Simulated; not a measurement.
The structure in question:

```xyz
2
Lattice="3.1003 0.0000 0.0000 0.0000 3.1003 0.0000 0.0000 0.0000 4.9600" Properties=species:S:1:pos:R:3 pbc="T T T"
Sb    0.0000    0.0000    0.0000
Sb    1.5501    1.5501    2.4800
```

Characterise the structure given above.

Answer. The element is antimony. It takes space group I4/mmm (No. 139) on a body-centred tetragonal lattice. The cell holds two atoms. Around each Sb lie twelve Sb in a distorted cuboctahedral arrangement at 3.10 to 3.31 Å. The bonds build a three-dimensional framework.

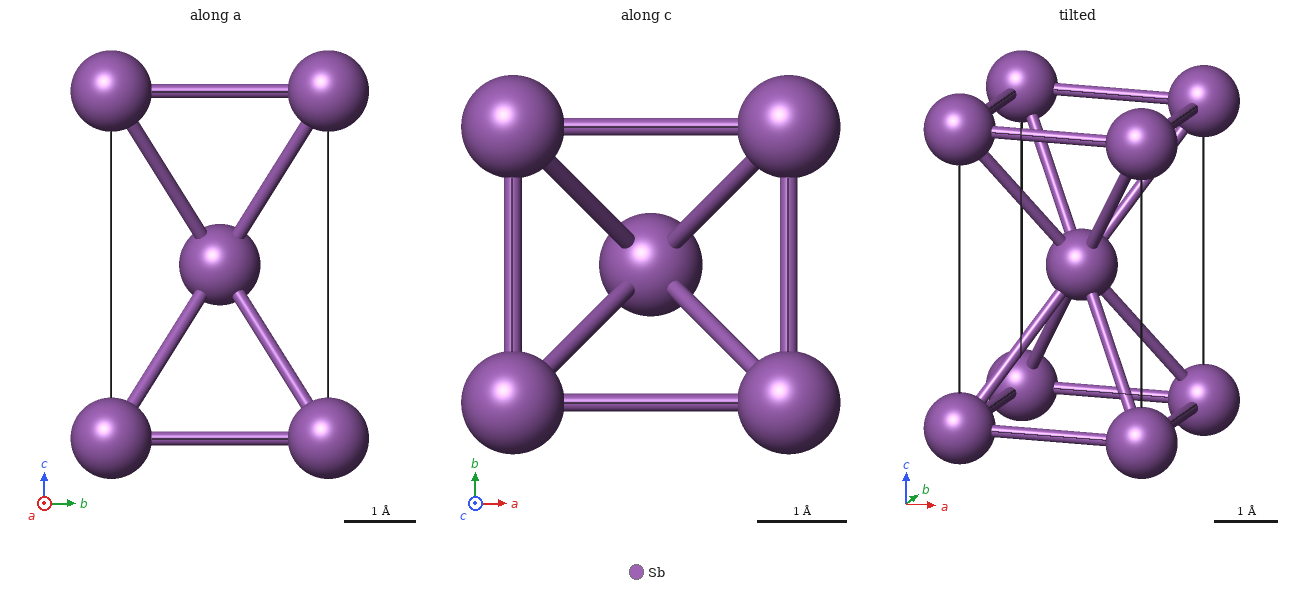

The image is a ball-and-stick drawing of a crystal, viewed along the a axis, along the c axis and slightly off an axis. The lines enclose the conventional unit cell; boundary atoms appear with their images. Colours: antimony purple.

Its origin is a structure as deposited in the Crystallography Open Database. The cell was then strained or its atoms displaced on purpose. The program was used for an electronic-structure calculation on it.

At this level of theory the cell isn't at rest (compressed, at 12 GPa), so its distances can differ from those at equilibrium, the more so the softer the solid.

The run behind this needed 10 s of wall time on one thread of Arm Neoverse V1, with a peak memory of 0.45 GiB. Command: `dft run input.yaml --threads 1 --pin off --max-ram 3072MiB --backend cpu --events-out ev --progress --plain --runs-dir out`. The host was shared, and the program was a development build.
